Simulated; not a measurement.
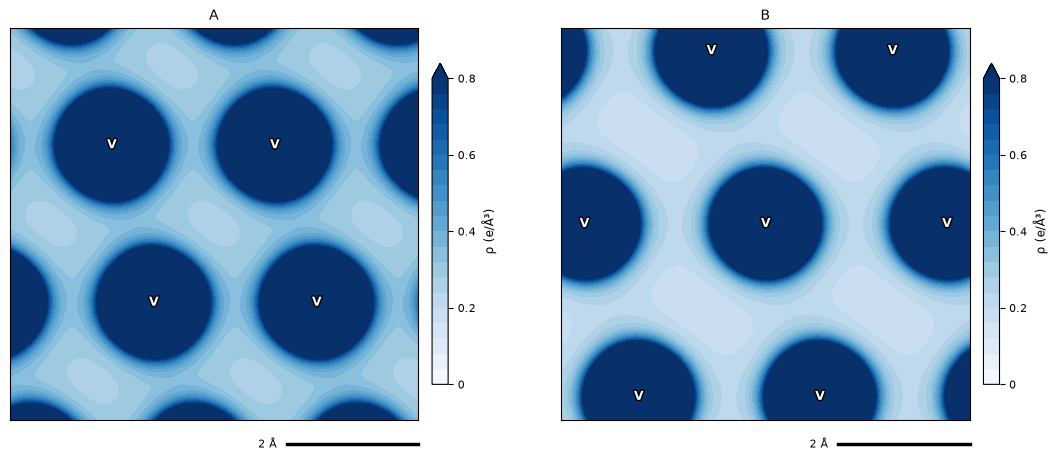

V. The valence charge density (pseudo) of two cells that differ in size and shape, on the (001) plane of each (indices in the axes of the calculation cell), at one length scale and on one colour scale: B has 16.2 Å³ an atom and A 11.7.

Space group I4/mmm; computed without spin polarisation.

Level of theory: DFT PBE, scalar-relativistic, plane waves, PAW.

In a PAW calculation such maps are meaningful between the atoms, not at the nuclei.

### What changes from the larger cell to the smaller?

From the larger cell to the smaller, the shortest V–V contact goes from 2.76 to 2.48 Å, and the density at its midpoint from 0.23 to 0.35 e/Å³; the pressure goes from −23 to 33 GPa.

Time and hardware: of two timed runs behind this (PBE single point), the shorter needed 8.9 s of wall time and the longer 11 s, on one thread of Arm Neoverse V1. The hosts were shared, so the times are rough. The program was a development build.
